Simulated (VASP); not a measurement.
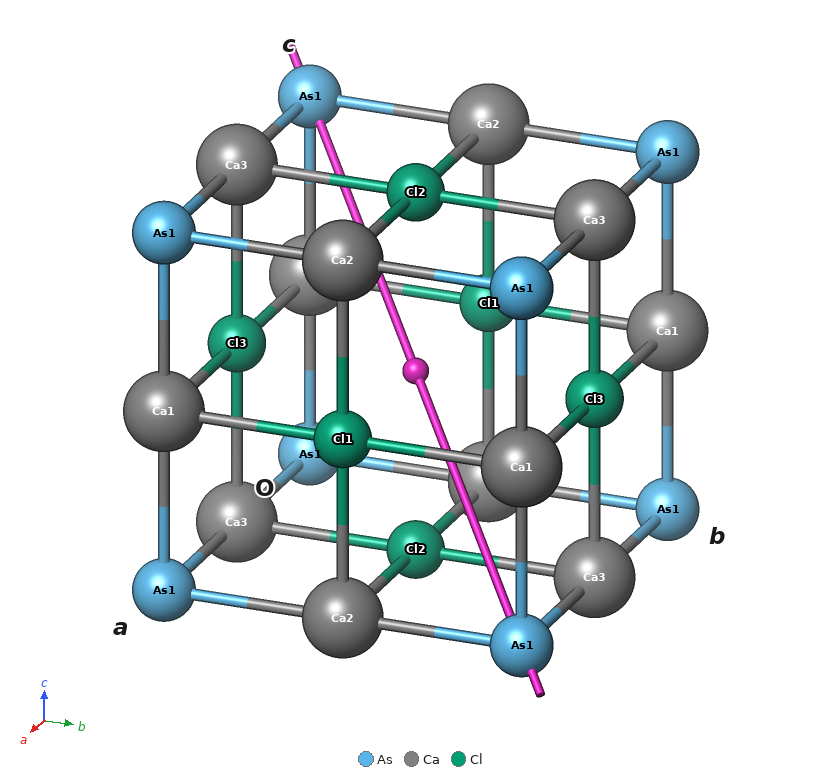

For Ca₃AsCl₃, a cell listed in the Materials Project, as set up for an electronic-structure calculation: the coloured rod is the axis of a symmetry operation of the crystal, the small sphere its inversion point. The drawing is computed from the coordinates (standard cell, symmetry found to 0.002 Å).

a = 5.756 Å, b = 5.756 Å, c = 5.756 Å, α = 90.00°, β = 90.00°, γ = 90.00°.

```tsv
atom	x	y	z
As1	0.0000	0.0000	0.0000
Ca1	0.0000	0.0000	0.5000
Ca2	0.0000	0.5000	0.0000
Ca3	0.5000	0.0000	0.0000
Cl1	0.0000	0.5000	0.5000
Cl2	0.5000	0.5000	0.0000
Cl3	0.5000	0.0000	0.5000
```

Take the operation x, y, z → z, −x+1, y.

> What kind of operation is it, and where does it lie?

It is a −3 rotoinversion axis with its inversion point at (1/2, 1/2, 1/2), along [−1 −1 1].

> Onto which atom does it carry each atom (up to whole multiples of a, b and c)?

As1 → As1, Ca1 → Ca3, Ca2 → Ca1, Ca3 → Ca2, Cl1 → Cl3, Cl2 → Cl1, Cl3 → Cl2.

> What is the crystal's space group?

No. 221, Pm-3m.

Cost: the PBE single point behind this (7 atoms in its input) needed 40 s (wall time) on one MPI rank of Intel Xeon 6975P-C (Granite Rapids). The command was `mpirun -np 1 vasp_std > vasp.out`. The host was shared with other jobs, which can slow a run.
